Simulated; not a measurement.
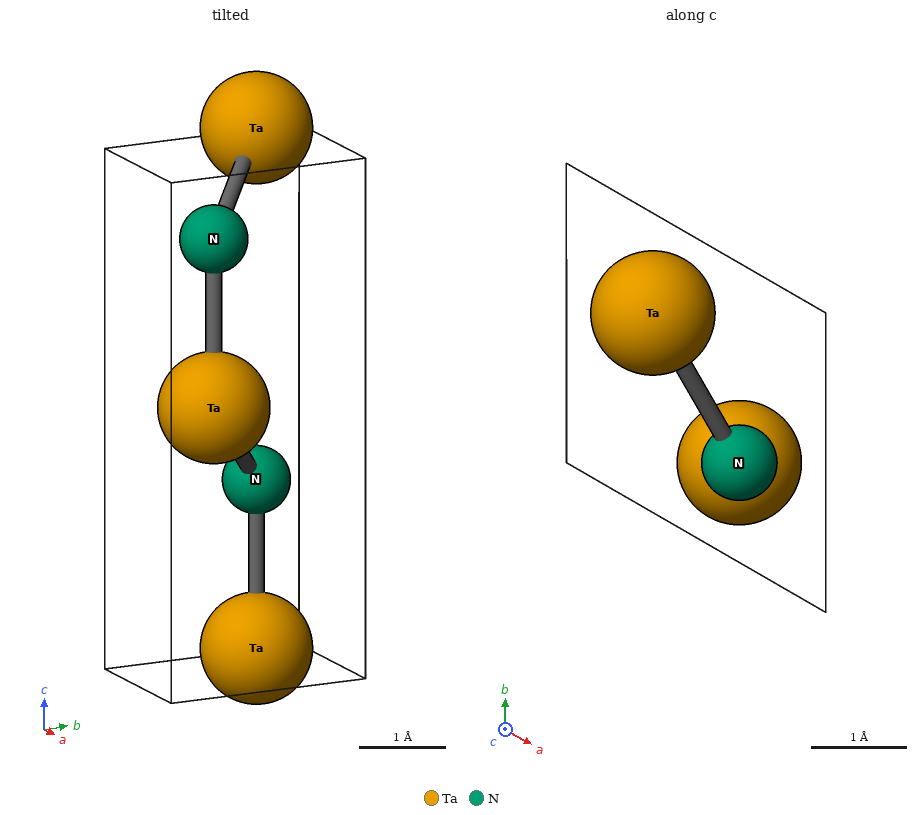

An orthographic ball-and-stick view of the structure, slightly off an axis and along the c axis. Lines trace the edges of the conventional unit cell. Cell: a = 3.15 Å, b = 3.15 Å, c = 6.10 Å, α = 90.00°, β = 90.00°, γ = 120.00°.

The structure was taken from a structure as deposited in the Crystallography Open Database. Earlier steps of the study may have refined or changed the cell and positions. It was run through an electronic-structure code as a DFT input.

**Give a description of the structure.**

The solid is TaN. The atoms follow space group P6_3mc (No. 186); the Bravais lattice is primitive hexagonal. In the cell are 2 Ta, 2 N, which makes 2 formula units. About every Ta there are four N in a distorted tetrahedral arrangement at about 2.0 to 2.1 Å. N is linked to four Ta in a distorted tetrahedral arrangement at about 2.0 to 2.1 Å. Not all metal-metal contacts are counted. The bonds build a three-dimensional framework.

Theory: DFT r2SCAN, scalar-relativistic, plane waves, PAW. Numerical settings: wavefunction cutoff 500 eV, Brillouin-zone sampling on an 18×18×8 mesh, Gaussian smearing of 0.1 eV, no spin polarisation.

**What does the calculation say: metal or gapped?**

A metal: bands cross the Fermi level.

**What net charge does each kind of atom have (Bader)?**

Ta +1.72 e; N -1.72 e.

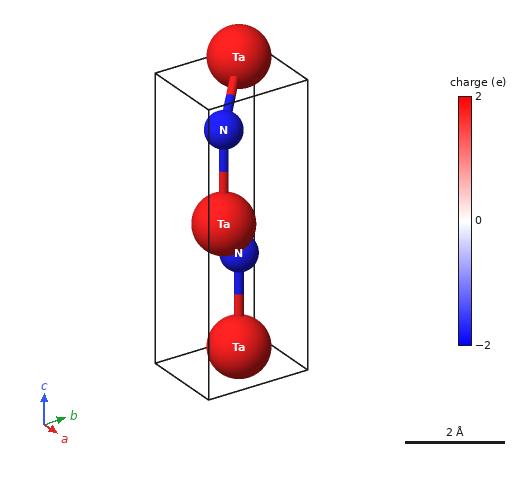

The atoms coloured by those charges. The run's cell of 4 atoms is drawn.

**Is the structure relaxed at this level of theory?**

No. The largest force is 0.15 eV/Å, on N and Ta. The pressure is -3.6 GPa, so the cell would contract.

Time and hardware: the r2SCAN single point behind this (4 atoms in its input) took 74 s (wall time) on one thread of AMD EPYC 9R45 (Zen 5), with a peak memory of 0.87 GiB. The command was `dft run input.yaml --threads 1 --pin off --max-ram 2560MiB --backend cpu --events-out ev --progress --plain --runs-dir out`. The host was shared, so the time is rough. The program was a development build.
